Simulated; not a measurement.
# TiAl: 7 runs along one coordinate

System: TiAl (Amm2, 2 atoms in the cell).
Method: DFT r2SCAN, scalar-relativistic, plane waves, PAW, no spin polarisation.

The 7 runs differ only in the geometry, by a strain of the cell at fixed fractional positions. Against run 4, the strain is εxx = η. The structure derives from a Materials Project entry.

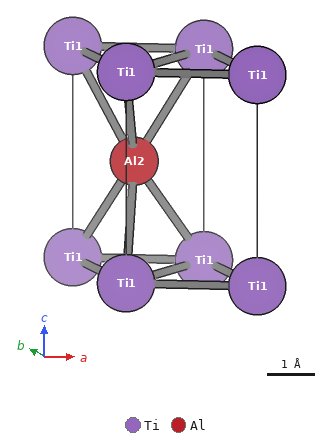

Figure 1. The structure of run 4 (ball-and-stick view of the cell of the calculation, seen slightly off an axis; atoms are numbered from 1 in the order of the input). An atom can appear more than once, as a periodic image.

### Input of run 4
```yaml
crystal:
  lattice:
    - [2.8529259215, 0.0, 0.0]
    - [-1.4264629607, 2.4831219328, 0.0]
    - [0.0, 0.0, 4.678083]
  atoms:
    - { symbol: Ti, position: [0.0, 0.0, 0.0] }
    - { symbol: Al, position: [0.3333333333, 0.6666666667, 0.5] }
basis:
  ecutwfc: 500
kpoints:
  mp_grid: { grid: [18, 18, 10] }
hamiltonian:
  xc: r2scan
scf:
  occupations: { method: gaussian, width: 0.15 }
output:
  forces: true
  stress: true
  eigenvalues: true
```

Command:
```bash
dft run input.yaml --threads 1 --pin off --max-ram 2560MiB --backend cpu --events-out ev --progress --plain --runs-dir out
```

Run 3 differs from it as follows:
```diff
-    - [2.8529259215, 0.0, 0.0]
-    - [-1.4264629607, 2.4831219328, 0.0]
+    - [2.8385896104, 0.0, 0.0]
+    - [-1.4192948052, 2.4831219328, 0.0]
```

### Results, with one run withheld

```tsv
run	strain parameter η (%)	free energy per atom, from the lowest run given (meV)	pressure (GPa)
1	−1.5075	2.76	1.10
2	−1.0050	1.35	0.53
3	−0.5025	?	?
4	0.0000	0.00	−0.56
5	1.0050	0.50	−1.60
6	1.5075	1.42	−2.11
7	2.2613	3.59	−2.83
```

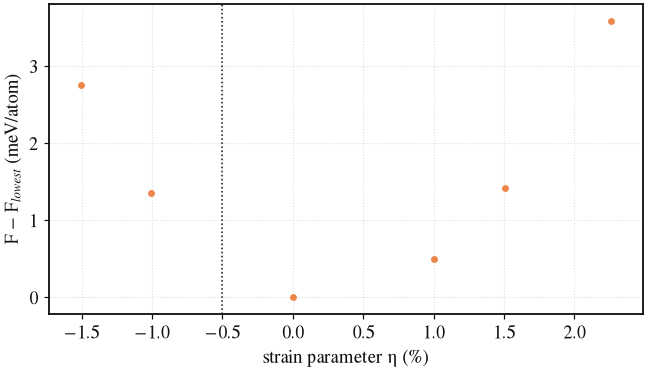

Figure 2. Free energy per atom of the runs given; the dotted line marks run 3.

Fit the runs given and predict run 3.

A cubic polynomial in the coordinate, fitted to the 6 runs given, misses them by under 0.01 meV per atom. With x = η − 0.3769, it reads F = −0.025568 + 0.28066 x + 0.90118 x² − 0.016946 x³ (meV per atom). At run 3 it gives 0.44 meV per atom, and the run itself gives 0.44. The fit has its minimum at η = 0.2219 %.

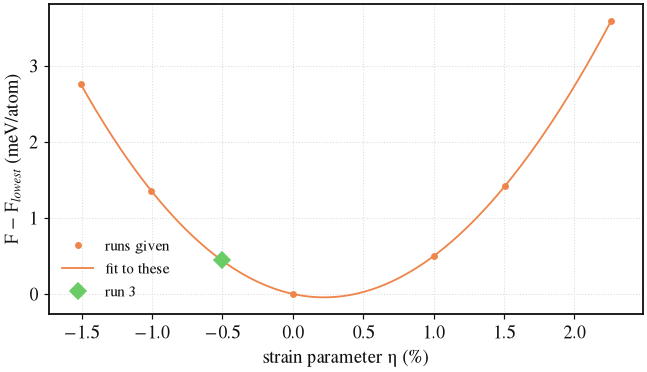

Figure 3. The fit and the withheld run.

### Output, shortened to warnings, some set-up lines, iterations and results (run 3)
```
Basis set: ecut = 500 eV, 825 PW (Γ), exchange–correlation on 96×96×144 points (64 copies of the dense FFT grid, shifted against one another)
Symmetry: 4 space group operations
k-points: 546 of 3240 (time reversal used)
Initial density: superposition of atomic densities (neutral atoms: chi_scale 0, normalization atom), corrected by the library's trained network
[...]
SCF iter   1: F=—  HF=-3045.328599 eV  |F-HF|=—  |Δ(HF+E_count)|=         —  Δρ=1.75e-2  dr2=1.46e-1  dr2_τ=1.44e-2  ethr=1.77e-3  ⟨swp⟩=5.0  Hψ=33086  notcnv=0
SCF iter   2: F=—  HF=-3045.337993 eV  |F-HF|=—  |Δ(HF+E_count)|=   9.39e-3  Δρ=3.73e-3  dr2=3.23e-3  dr2_τ=1.71e-3  ethr=9.73e-4  ⟨swp⟩=3.0  Hψ=16300  notcnv=0  defer=91
SCF iter   3: F=—  HF=-3045.338712 eV  |F-HF|=—  |Δ(HF+E_count)|=   7.19e-4  Δρ=1.90e-3  dr2=6.85e-4  dr2_τ=1.06e-4  ethr=2.15e-5  ⟨swp⟩=2.1  Hψ=9257  notcnv=0  defer=91
SCF iter   4: F=—  HF=-3045.339225 eV  |F-HF|=—  |Δ(HF+E_count)|=   5.13e-4  Δρ=3.52e-4  dr2=8.80e-5  dr2_τ=1.78e-6  ethr=4.57e-6  ⟨swp⟩=3.0  Hψ=10733  notcnv=0  defer=91
SCF iter   5: F=—  HF=-3045.339227 eV  |F-HF|=—  |Δ(HF+E_count)|=   1.99e-6  Δρ=1.48e-4  dr2=1.97e-5  dr2_τ=6.05e-7  ethr=5.87e-7  ⟨swp⟩=2.0  Hψ=8125  notcnv=0  defer=91
SCF iter   6: F=—  HF=-3045.339224 eV  |F-HF|=—  |Δ(HF+E_count)|=   2.66e-6  Δρ=3.71e-5  dr2=9.35e-7  dr2_τ=2.37e-8  ethr=1.31e-7  ⟨swp⟩=1.3  Hψ=6779  notcnv=0  defer=91
SCF iter   7: F=-3045.339224 eV  HF=-3045.339224 eV  |F-HF|=6.53e-9  |Δ(HF+E_count)|=   8.74e-8  Δρ=4.92e-6  dr2=1.26e-8  dr2_τ=5.16e-10  ethr=6.67e-10  ⟨swp⟩=5.1  Hψ=23138  …
SCF 1 converged in 7 iterations: F = -3045.339224 eV  dr2 = 1.26e-8
SCF converged after 7 iterations
Free energy (F): -3045.339224 eV
Harris-Foulkes:  -3045.339224 eV  (|F-HF|=6.53e-9)
Internal energy: -3045.314258 eV  (E = F + TS)
E sigma→0 (E₀):  -3045.326741 eV
Entropy (-TS):   -0.024966 eV (-12.483 meV/atom)
Fermi energy:    10.558150 eV
--- Per-component energies (eV) ---
  E_band       = -181.876348
  E_kinetic    = 296.071642
  E_local      = -1150.732361  (includes V_loc(G=0)·N_el)
  E_nonlocal   = 17.181021
  E_hartree    = 496.632086
  E_xc         = -129.925118
  E_vxc        = -164.311683  (∫ρ·V_xc dr)
  E_paw        = -1530.022067  (= ΣΔE_a)
  E_vpaw       = -183.682224  (= ΣTr[D̂ρ^β])
  E_aug_tail   = 0.000092  (compensation charges beyond the density's cutoff)
  E_vtau       = 10.336204  (kinetic-family band-sum trace: ∫τ·v_τ [+ j·A + Jᵃ·Aᵃ] dr)
  E_ewald      = -1044.205988
  E_core_change = -0.313565  (= ΣΔE_core)
  E_smearing   = -0.024966  (= −TS)
  E_closure    = -0.000000  (closes the sum)
  Σ components = -3045.339224   (vs F -3045.339224, Δ=0.00e0)
--- Forces (eV/Å), atoms counted from 1 ---
  atom   1  Ti     0.00000000     0.03472930     0.00000000
  atom   2  Al     0.00000000    -0.03473495    -0.00000000
  max |Σ_I F_I| component: 5.65e-6 eV/Å
--- Stress (GPa, compression-positive) ---
        1.298237      -0.000000      -0.000000
       -0.000000       0.281236      -0.000000
       -0.000000      -0.000000      -1.652969
  P = ⅓ Tr σ = -0.0245 GPa (-0.245 kbar)
```

Time and hardware: 7 timed runs behind this (r2SCAN single point; inputs of 2 atoms) took 18 to 20 s of wall time each (median 19 s), on one thread of Intel Xeon 6975P-C (Granite Rapids). The hosts were shared with other jobs. The program was a development build.
